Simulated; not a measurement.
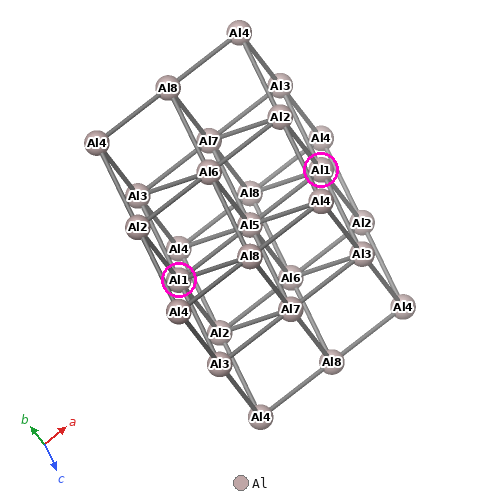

The system is Al (Im-3m, No. 229; 8 atoms in the cell); the picture shows the reference structure. 
- One atom moved over a plane, all else fixed (x, y and z along the cube axes).
- Coordinates scanned: (1) shift of Al1 along x; (2) shift of Al1 along y.
- Nothing is relaxed (all other atoms fixed).
- The grid has 11 × 11 points; 21 points were computed and 100 follow by symmetry.
- Points are written as (first, second).
- Energies: eV per cell, counted from the lowest grid point.
- All numbers below come from DFT PBEsol, scalar-relativistic, plane waves, PAW. Settings: cutoff 420 eV, k-mesh 10×10×10, gaussian smearing 0.15 eV, no spin polarisation.

Its coordinates:

```
CELL_PARAMETERS angstrom
3.21264 3.21264 3.21264
-3.21264 -3.21264 3.21264
3.21264 -3.21264 -3.21264
ATOMIC_POSITIONS crystal
Al 0.00000 0.50000 0.50000
Al 0.00000 0.00000 0.50000
Al 0.00000 0.50000 0.00000
Al 0.00000 0.00000 0.00000
Al 0.50000 0.50000 0.50000
Al 0.50000 0.00000 0.50000
Al 0.50000 0.50000 0.00000
Al 0.50000 0.00000 0.00000
```

The input of one point:

```yaml
crystal:
  lattice:
    - [3.2126361663, 3.2126361663, 3.2126361663]
    - [-3.2126361663, -3.2126361663, 3.2126361663]
    - [3.2126361663, -3.2126361663, -3.2126361663]
  atoms:
    - { symbol: Al, position: [0.0, 0.5, 0.5] }
    - { symbol: Al, position: [0.0, 0.0, 0.5] }
    - { symbol: Al, position: [0.0, 0.5, 0.0] }
    - { symbol: Al, position: [0.0, 0.0, 0.0] }
    - { symbol: Al, position: [0.5, 0.5, 0.5] }
    - { symbol: Al, position: [0.5, 0.0, 0.5] }
    - { symbol: Al, position: [0.5, 0.5, 0.0] }
    - { symbol: Al, position: [0.5, 0.0, 0.0] }
basis:
  ecutwfc: 420
kpoints:
  mp_grid: { grid: [10, 10, 10] }
hamiltonian:
  xc: pbesol
  pseudopotentials: { kind: paw, paw: { folder: soft_1 } }
scf:
  occupations: { method: gaussian, width: 0.15 }
output:
  forces: true
  stress: true
  eigenvalues: true
```

Range: shift of Al1 along x from −1.170 to 1.170 Å; shift of Al1 along y from −1.170 to 1.170 Å.

**What landscape does the calculation give?**

The lowest grid point is at (0.000 Å, 0.000 Å). No other kind of well shows on this grid. The highest grid point, (−1.170 Å, −1.170 Å), lies 12.1 eV above the lowest. Near the minimum the well is nearly round, with a curvature of about 4.2 eV/Å².

```tsv
shift of Al1 along y ↓, shift of Al1 along x →	−1.170	−0.936	−0.702	−0.468	−0.234	0.000	0.234	0.468	0.702	0.936	1.170
1.170	12.1	9.5	7.1	5.2	4.1	3.7	4.1	5.2	7.1	9.5	12.1
0.936	9.5	7.2	5.1	3.4	2.4	2.1	2.4	3.4	5.1	7.2	9.5
0.702	7.1	5.1	3.4	2.1	1.4	1.1	1.4	2.1	3.4	5.1	7.1
0.468	5.2	3.4	2.1	1.2	0.7	0.5	0.7	1.2	2.1	3.4	5.2
0.234	4.1	2.4	1.4	0.7	0.2	0.1	0.2	0.7	1.4	2.4	4.1
0.000	3.7	2.1	1.1	0.5	0.1	0.0	0.1	0.5	1.1	2.1	3.7
−0.234	4.1	2.4	1.4	0.7	0.2	0.1	0.2	0.7	1.4	2.4	4.1
−0.468	5.2	3.4	2.1	1.2	0.7	0.5	0.7	1.2	2.1	3.4	5.2
−0.702	7.1	5.1	3.4	2.1	1.4	1.1	1.4	2.1	3.4	5.1	7.1
−0.936	9.5	7.2	5.1	3.4	2.4	2.1	2.4	3.4	5.1	7.2	9.5
−1.170	12.1	9.5	7.1	5.2	4.1	3.7	4.1	5.2	7.1	9.5	12.1
```

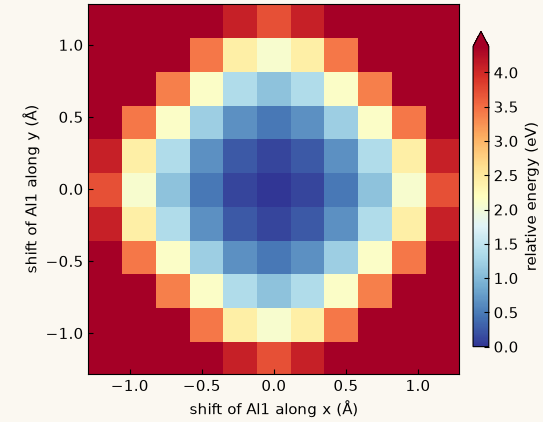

In the figure: one coloured cell a grid point, one colour for all values above the top of the scale.

The whole map (21 points run) took 71 s on 4 threads of AMD EPYC 9R45 96-Core Processor (Zen 5), with other jobs on the host.
